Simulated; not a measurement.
## Band-structure calculation of Na3YCl6 (part 1 of 2)

Na3YCl6 (R-3, 10 atoms in the cell), computed with DFT PBE, spin-orbit coupling, plane waves, PAW.

The structure derives from a Materials Project entry.

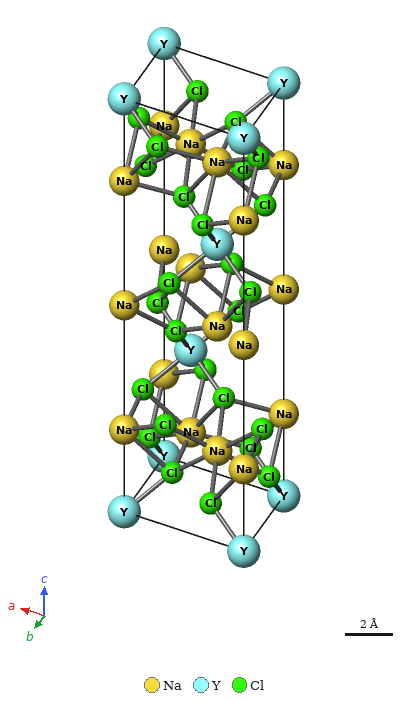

**Figure 1.** The input geometry (ball-and-stick view of the cell 3 times as large as that of the calculation, set on its symmetry axes, seen at an oblique angle). Near neighbours in the crystal (not all of them lie inside the picture): Na has 6 Cl at 2.78 to 3.00 Å; Y has 6 Cl at 2.65 Å; Cl has 3 Na at 2.78 to 3.00 Å and 1 Y at 2.65 Å.

### Summary

| quantity | value |
| --- | --- |
| outcome | converged |
| space group (tolerance 0.01 Å) | R-3 (148) |
| electrons treated | 80 |
| free energy | −14805.9733 eV |
| Fermi energy | 3.236 eV |
| gap on the k-point mesh | 5.28 eV |
| gap on the band path | 5.28 eV |
| net moment of the cell | 0.00 μB |
| integrated absolute moment | 0.00 μB |
| pressure | 0.00 GPa |
| largest force (length of the vector) | 0.003 eV/Å |
| hardware | 2 threads of Arm Neoverse V2, 24 GiB of memory available, shared host |
| wall time | 6.7 min (CPU time 13 min) |
| peak memory | 2.9 GiB |

### The input
```yaml
crystal:
  lattice:
    - [3.5613225134, 2.0561305118, 6.2878719615]
    - [-3.5613225134, 2.0561305118, 6.2878719615]
    - [0.0, -4.1122610236, 6.2878719615]
  atoms:
    - { symbol: Na, position: [0.801333329, 0.801333329, 0.801333329] }
    - { symbol: Na, position: [0.5, 0.5, 0.5] }
    - { symbol: Na, position: [0.198666671, 0.198666671, 0.198666671] }
    - { symbol: "Y", position: [0.0, 0.0, 0.0] }
    - { symbol: Cl, position: [0.2197297005, 0.6296423967, 0.8934006566] }
    - { symbol: Cl, position: [0.8934006566, 0.2197297005, 0.6296423967] }
    - { symbol: Cl, position: [0.6296423967, 0.8934006566, 0.2197297005] }
    - { symbol: Cl, position: [0.3703576033, 0.1065993434, 0.7802702995] }
    - { symbol: Cl, position: [0.1065993434, 0.7802702995, 0.3703576033] }
    - { symbol: Cl, position: [0.7802702995, 0.3703576033, 0.1065993434] }
basis:
  ecutwfc: 420
kpoints:
  mp_grid: { grid: [6, 6, 6] }
  band_path:
    path:
      - [[0.0, 0.0, 0.0], [-0.5, -0.5, -0.5], [-0.5, -0.23795242, -0.76204758]]
      - [[-0.23795242, 0.23795242, -0.5], [0.0, 0.0, -0.5], [0.0, 0.0, 0.0], [0.0, 0.36897621, -0.36897621]]
      - [[-0.36897621, 0.0, -0.63102379], [-0.5, 0.0, -0.5], [0.0, 0.0, 0.0]]
    npoints: 10
hamiltonian:
  xc: pbe
scf:
  occupations: { method: gaussian, width: 0.02 }
output:
  forces: true
  stress: true
  eigenvalues: true
  populations: true
  dos: { projected: true, de: 0.02 }
  bader: false
  write_density: true
  write_potential: true
  elf: true
  volumetric_format: npy
magnetization:
  noncollinear: true
  spin_orbit: true
```

Launch command:
```bash
dft run input.yaml --threads 2 --pin off --max-ram 5120MiB --backend cpu --events-out ev --progress --plain --runs-dir out
```

### What the program printed
```
Engine: dft, aarch64-unknown-linux-gnu
Pseudopotentials: kind: paw_fr
Pseudopotential: Na, paw_fr, valence charge 9, recommended cutoff 420 eV (normal), Na.paw#standard-fr
Pseudopotential: Y, paw_fr, valence charge 11, recommended cutoff 420 eV (normal), Y.paw#standard-fr
Pseudopotential: Cl, paw_fr, valence charge 7, recommended cutoff 420 eV (normal), Cl.paw#standard-fr
Functional definition: PBE
  parameter kappa = 0.804
  parameter beta = 0.06672455060314922
  exchange = pbe_x(kappa = kappa, mu = beta*pi^2/3)
  correlation = pbe_c(beta = beta)
non-collinear run that drives no moment, with spin-orbit: no starting moment large enough to seed its density (crystal.atoms[].spin), no starting occupations that ask for one, no magnetisation constraint and no magnetic field, so the semilocal B_xc is pinned to zero
Crystal: 10 atoms, lattice volume = 276.259 Å³
Basis set: ecut = 420 eV, 5403 PW (Γ), exchange–correlation on 108×108×108 points (8 copies of the dense FFT grid, shifted against one another)
Bands: 100, of which v1, the nominal top of the filled ones, is band 80 counted from 1 (79 counted from 0)
Symmetry: 6 space group operations + 6 with time reversal
Magnetic group: BNS 148.18 (UNI 1248), of the structure as read, at distance tolerance 6.5e-5 Å
k-points: 40 of 216
Projection manifold: j_resolved (fully-relativistic pseudo-atomic orbitals)
Non-local potential: Na, projectors of the file, l = 0: 3, l = 1: 4, l = 2: 2
Non-local potential: Y, projectors of the file, l = 0: 3, l = 1: 4, l = 2: 4, l = 3: 2
Non-local potential: Cl, projectors of the file, l = 0: 2, l = 1: 4, l = 2: 4
PAW form: soft (Blöchl's): semilocal exchange-correlation on the pseudo side does not see the compensation charge
PAW one-centre angular grid: Na, 110 points (default); XC on 185 of its mesh's 2595 points in the sphere
PAW one-centre angular grid: Y, 590 points (default); XC on 64 Gauss nodes
PAW one-centre angular grid: Cl, 110 points (default); XC on 64 Gauss nodes
Initial density: superposition of atomic densities (chi_scale 0.1, normalization cell, long waves kept (reshape's long-wave potential 0.04 eV rms))
Initial wavefunctions: pseudopotential atomic-orbital guess
Functional: x = pbe(κ = 0.804, μ = 0.2195149727645171), c = pbe(β = 0.06672455060314922)
SCF iter   1: F=—  HF=-14810.076114 eV  |F-HF|=—  |Δ(HF+E_count)|=         —  Δρ=5.49e-2  dr2=9.22e0  dr2_m=0.00e0 (ungated)  ethr=3.10e-3  |M|=0.00e0 ∫|m|=0.00e0 μB  |m|>n=0.0e0 m-floor=0.0e0 τ_xc=0.0e0  β_m=0.30  ⟨swp⟩=7.1  Hψ=8966  notcnv=0  defer=198
preconditioner: auto → Resta (q_TF=auto, 2.219 Å⁻¹)  ε∞=3.5  [insulator: Δε(μ)=3.815 eV  Ē_g=9.867 eV  σ=0.020 eV  W_gap=1.00  n_scr=58 (ndim 8)  ℏωp=15.5 eV  f_vac=0.054  D(μ)=0.00/eV (n_scr^D=0)  ε∞_Penn≈3.5]
spin=Noncollinear: Resta preconditioning applied to the charge; magnetization (m_x, m_y, m_z) channels mix plain (no charge-response kernel on spin).
SCF iter   2: F=—  HF=-14807.580234 eV  |F-HF|=—  |Δ(HF+E_count)|=    2.50e0  Δρ=3.26e-2  dr2=3.58e0  dr2_m=0.00e0 (ungated)  ethr=3.10e-3  |M|=0.00e0 ∫|m|=0.00e0 μB  |m|>n=0.0e0 m-floor=0.0e0 τ_xc=0.0e0  β_m=0.51  ⟨swp⟩=3.0  Hψ=3999  notcnv=0  defer=548
SCF iter   3: F=—  HF=-14806.074134 eV  |F-HF|=—  |Δ(HF+E_count)|=    1.51e0  Δρ=7.49e-3  dr2=2.93e-1  dr2_m=0.00e0 (ungated)  ethr=3.10e-3  |M|=0.00e0 ∫|m|=0.00e0 μB  |m|>n=0.0e0 m-floor=0.0e0 τ_xc=0.0e0  β_m=0.75  ⟨swp⟩=3.0  Hψ=3573  notcnv=0  defer=548
SCF iter   4: F=—  HF=-14805.972345 eV  |F-HF|=—  |Δ(HF+E_count)|=   1.02e-1  Δρ=2.09e-3  dr2=2.68e-2  dr2_m=0.00e0 (ungated)  ethr=3.66e-4  |M|=0.00e0 ∫|m|=0.00e0 μB  |m|>n=0.0e0 m-floor=0.0e0 τ_xc=0.0e0  β_m=0.72  ⟨swp⟩=2.1  Hψ=2578  notcnv=0  defer=548
SCF iter   5: F=—  HF=-14805.970534 eV  |F-HF|=—  |Δ(HF+E_count)|=   1.81e-3  Δρ=8.78e-4  dr2=2.54e-3  dr2_m=0.00e0 (ungated)  ethr=3.35e-5  |M|=0.00e0 ∫|m|=0.00e0 μB  |m|>n=0.0e0 m-floor=0.0e0 τ_xc=0.0e0  β_m=0.86  ⟨swp⟩=3.0  Hψ=3358  notcnv=0  defer=548
SCF iter   6: F=—  HF=-14805.973213 eV  |F-HF|=—  |Δ(HF+E_count)|=   2.68e-3  Δρ=1.75e-4  dr2=1.76e-4  dr2_m=0.00e0 (ungated)  ethr=3.17e-6  |M|=0.00e0 ∫|m|=0.00e0 μB  |m|>n=0.0e0 m-floor=0.0e0 τ_xc=0.0e0  β_m=0.92  ⟨swp⟩=2.0  Hψ=3333  notcnv=0  defer=548
SCF iter   7: F=—  HF=-14805.973396 eV  |F-HF|=—  |Δ(HF+E_count)|=   1.84e-4  Δρ=5.42e-5  dr2=2.06e-5  dr2_m=0.00e0 (ungated)  ethr=2.20e-7  |M|=0.00e0 ∫|m|=0.00e0 μB  |m|>n=0.0e0 m-floor=0.0e0 τ_xc=0.0e0  β_m=0.96  ⟨swp⟩=2.0  Hψ=3127  notcnv=0  defer=548
SCF iter   8: F=—  HF=-14805.973284 eV  |F-HF|=—  |Δ(HF+E_count)|=   1.12e-4  Δρ=1.35e-5  dr2=7.59e-7  dr2_m=0.00e0 (ungated)  ethr=2.57e-8  |M|=0.00e0 ∫|m|=0.00e0 μB  |m|>n=0.0e0 m-floor=0.0e0 τ_xc=0.0e0  β_m=0.98  ⟨swp⟩=2.0  Hψ=2719  notcnv=0  defer=548
SCF iter   9: F=-14805.973286 eV  HF=-14805.973286 eV  |F-HF|=2.63e-8  |Δ(HF+E_count)|=   1.54e-6  Δρ=3.23e-6  dr2=5.99e-8  dr2_m=0.00e0 (ungated)  ethr=1.25e-10  |M|=0.00e0 ∫|m|=0.00e0 μB  |m|>n=0.0e0 m-floor=0.0e0 τ_xc=0.0e0  ⟨swp⟩=20.6  Hψ=17048  notcnv=0
SCF 1 converged in 9 iterations: F = -14805.973286 eV  dr2 = 5.99e-8
  greatest PAW one-centre occupation: 0.999 electrons in one spin orbital (limit 2), on the Na atom at site 2 (counted from 0), in its partial waves of l = 0
```

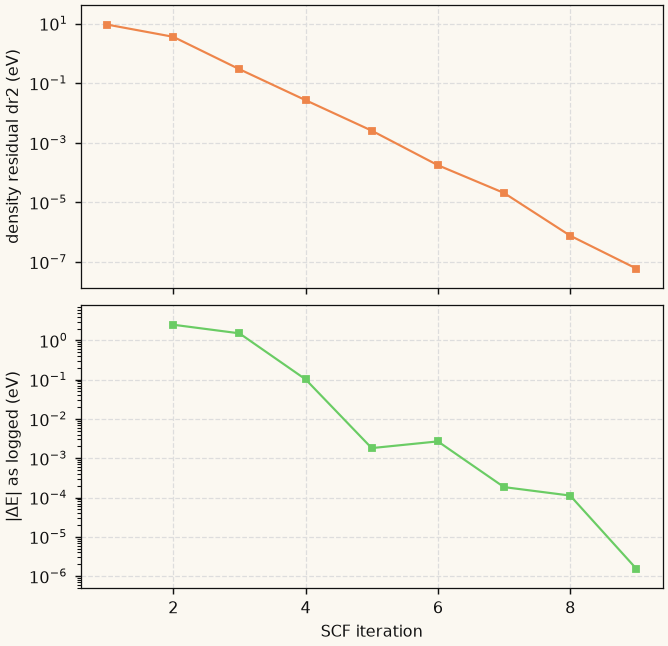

**Figure 2.** Convergence of the self-consistent field: density residual dr2 and size of the energy change against the SCF iteration. The residual falls at every step.

```
NSCF: frozen V_eff on 73 k-points
SCF converged after 9 iterations
Magnetization: |M| = 0.0000 μB,  M = (+0.0000, +0.0000, +0.0000) μB
Absolute magnetization: 0.0000 μB (∫|m|)
  site 0: m = (+0.0000, +0.0000, +0.0000) μB, |m| = 0.0000 μB  (R = 1.15 Å)
  site 1: m = (+0.0000, +0.0000, +0.0000) μB, |m| = 0.0000 μB  (R = 1.18 Å)
  site 2: m = (+0.0000, +0.0000, +0.0000) μB, |m| = 0.0000 μB  (R = 1.15 Å)
  site 3: m = (+0.0000, +0.0000, +0.0000) μB, |m| = 0.0000 μB  (R = 1.10 Å)
  site 4: m = (+0.0000, +0.0000, +0.0000) μB, |m| = 0.0000 μB  (R = 1.10 Å)
  site 5: m = (+0.0000, +0.0000, +0.0000) μB, |m| = 0.0000 μB  (R = 1.10 Å)
  site 6: m = (+0.0000, +0.0000, +0.0000) μB, |m| = 0.0000 μB  (R = 1.10 Å)
  site 7: m = (+0.0000, +0.0000, +0.0000) μB, |m| = 0.0000 μB  (R = 1.10 Å)
  site 8: m = (+0.0000, +0.0000, +0.0000) μB, |m| = 0.0000 μB  (R = 1.10 Å)
  site 9: m = (+0.0000, +0.0000, +0.0000) μB, |m| = 0.0000 μB  (R = 1.10 Å)
Free energy (F): -14805.973286 eV
Harris-Foulkes:  -14805.973286 eV  (|F-HF|=2.63e-8)
Internal energy: -14805.973286 eV  (E = F + TS)
E sigma→0 (E₀):  -14805.973286 eV
Fermi energy:    3.236148 eV
--- Per-component energies (eV) ---
  E_band       = -1010.566399
  E_kinetic    = 1635.414733
  E_local      = -6801.191216  (includes V_loc(G=0)·N_el)
  E_nonlocal   = 564.891168
  E_hartree    = 2414.817486
  E_xc         = -936.111188
  E_vxc        = -1085.239047  (∫ρ·V_xc dr)
  E_paw        = -7571.510524  (= ΣΔE_a)
  E_vpaw       = -154.074171  (= ΣTr[D̂ρ^β])
  E_aug_tail   = 0.000450  (compensation charges beyond the density's cutoff)
  E_ewald      = -4112.284194
  E_smearing   = -0.000000  (= −TS)
  E_closure    = 0.000000  (closes the sum)
  Σ components = -14805.973286   (vs F -14805.973286, Δ=0.00e0)
--- Forces (eV/Å), atoms counted from 1 ---
  atom   1  Na     0.00000000     0.00000000    -0.00101997
  atom   2  Na     0.00000000     0.00000000     0.00000000
  atom   3  Na     0.00000000    -0.00000000     0.00101997
  atom   4  Y      0.00000000     0.00000000     0.00000000
  atom   5  Cl    -0.00107620    -0.00122616     0.00262491
  atom   6  Cl     0.00159999    -0.00031894     0.00262491
  atom   7  Cl    -0.00052379     0.00154510     0.00262491
  atom   8  Cl     0.00052379    -0.00154510    -0.00262491
  atom   9  Cl    -0.00159999     0.00031894    -0.00262491
  atom  10  Cl     0.00107620     0.00122616    -0.00262491
  max |Σ_I F_I| component: 2.82e-18 eV/Å
--- Stress (GPa, compression-positive) ---
       -0.000759       0.000000       0.000000
       -0.000000      -0.000759      -0.000000
       -0.000000      -0.000000      -0.004242
  P = ⅓ Tr σ = -0.0019 GPa (-0.019 kbar)
--- Band table (eV; the first three rows and the last of 40) ---
```
